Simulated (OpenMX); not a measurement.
# A series of single points on CaO

System: CaO (2 atoms in the cell).
Method: Kohn-Sham DFT of a periodic cell, PBE, OpenMX 2013 PBE set, no spin polarisation (OpenMX 3.8.5).

The 7 runs differ only in the geometry, by an even scaling of the cell at fixed fractional positions. The structure derives from a Materials Project entry.

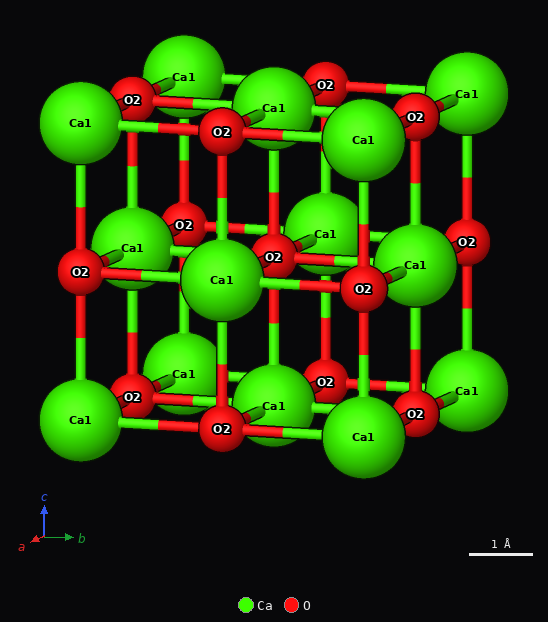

Figure 1. The structure of run 4 (ball-and-stick view of the cell 4 times as large as that of the calculation, set on its symmetry axes, seen slightly off an axis; atoms are numbered from 1 in the order of the input). An atom can appear more than once, as a periodic image.

## Input of run 4
```
System.CurrrentDirectory             ./
System.Name                          CaO
DATA.PATH                            ./DFT_DATA13
level.of.stdout                      1
level.of.fileout                     1
Species.Number                       2
<Definition.of.Atomic.Species
  Ca  Ca9.0-s3p2d1           Ca_PBE13
  O   O6.0-s2p2d1            O_PBE13
Definition.of.Atomic.Species>

Atoms.Number                         2
Atoms.SpeciesAndCoordinates.Unit     FRAC
<Atoms.SpeciesAndCoordinates
    1  Ca    0.0000000000    0.0000000000    0.0000000000   5.000  5.000
    2  O     0.5000000000    0.5000000000    0.5000000000   3.000  3.000
Atoms.SpeciesAndCoordinates>

Atoms.UnitVectors.Unit               Ang
<Atoms.UnitVectors
     0.0000000000    2.4035556960    2.4035556960
     2.4035556960    0.0000000000    2.4035556960
     2.4035556960    2.4035556960    0.0000000000
Atoms.UnitVectors>

scf.XcType                           GGA-PBE
scf.SpinPolarization                 off
scf.ElectronicTemperature            580.226
scf.energycutoff                     400.0
scf.maxIter                          100
scf.EigenvalueSolver                 band
scf.Kgrid                            11 11 11
scf.Mixing.Type                      rmm-diisk
scf.Init.Mixing.Weight               0.05
scf.Min.Mixing.Weight                0.001
scf.Max.Mixing.Weight                0.3
scf.Mixing.History                   25
scf.Mixing.StartPulay                8
scf.criterion                        1.0e-8
scf.stress.tensor                    on
MD.Type                              nomd
```

Command:
```bash
openmx CaO.dat -nt 1 > CaO.std
```

Lattice vectors (Å) and fractional positions of run 4:
```
   0.000000    2.403556    2.403556
   2.403556    0.000000    2.403556
   2.403556    2.403556    0.000000
Ca  0.000000  0.000000  0.000000
O   0.500000  0.500000  0.500000
```

Run 5 has the same physical settings and fractional positions; its lattice vectors (Å) are:
```
   0.000000    2.419474    2.419474
   2.419474    0.000000    2.419474
   2.419474    2.419474    0.000000
```

## Results, with one run withheld

```csv
run,volume per atom (Å³),"free energy per atom, from the lowest run given (meV)",gap on the mesh (eV)
1,13.052,15.45,3.17
2,13.330,5.80,3.16
3,13.608,0.80,3.15
4,13.886,0.00,3.14
5,14.163,?,?
6,14.441,8.92,3.12
7,14.719,17.63,3.11
```

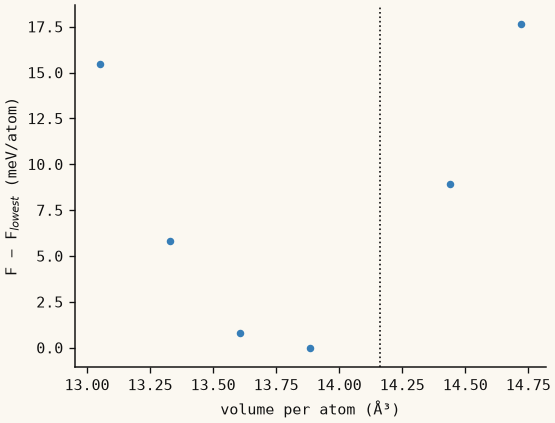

Figure 2. Free energy per atom of the runs given; the dotted line marks run 5.

Fit the runs given and predict run 5.

A cubic polynomial in V^(−2/3) (the Birch–Murnaghan form), fitted to the 6 runs given, misses them by at most 0.04 meV per atom. With x = V^(−2/3) − 0.17366 Å⁻², it reads F = −0.13 − 93.988 x + 3.4632e+05 x² + 1.7643e+06 x³ (meV per atom). At run 5 it gives 2.87 meV per atom, and the run itself gives 2.91. The fit has its minimum at 13.802 Å³ per atom, where V d²F/dV² gives 108 GPa: the bulk modulus at this level, since symmetry fixes the shape and the positions. The gap on the mesh goes, without turning, from 3.17 eV in run 1 to 3.11 eV in run 7; run 5 has 3.13 eV. These are gaps of this functional on this mesh, which can miss the band edges; they aren't the measured gap.

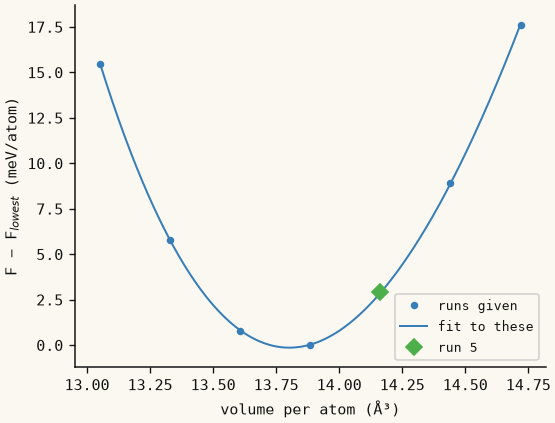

Figure 3. The fit and the withheld run.

## Some lines of the output (run 5)
```
[...]
  Cell_Volume =    191.156577110424 (Bohr^3)
        Total energy (Hartree) at MD = 1
   kloop=0
   kloop=1
   kloop=665
```

Notes: With a small basis of atomic orbitals these values can differ much from converged plane-wave results.

Time and hardware: 7 timed runs behind this (PBE single point; inputs of 2 atoms) took 3.2 to 5.7 min of wall time each (median 4.6 min), on one thread of AMD EPYC 7571 or Intel Xeon 6975P-C (Granite Rapids). The hosts were shared with other jobs.
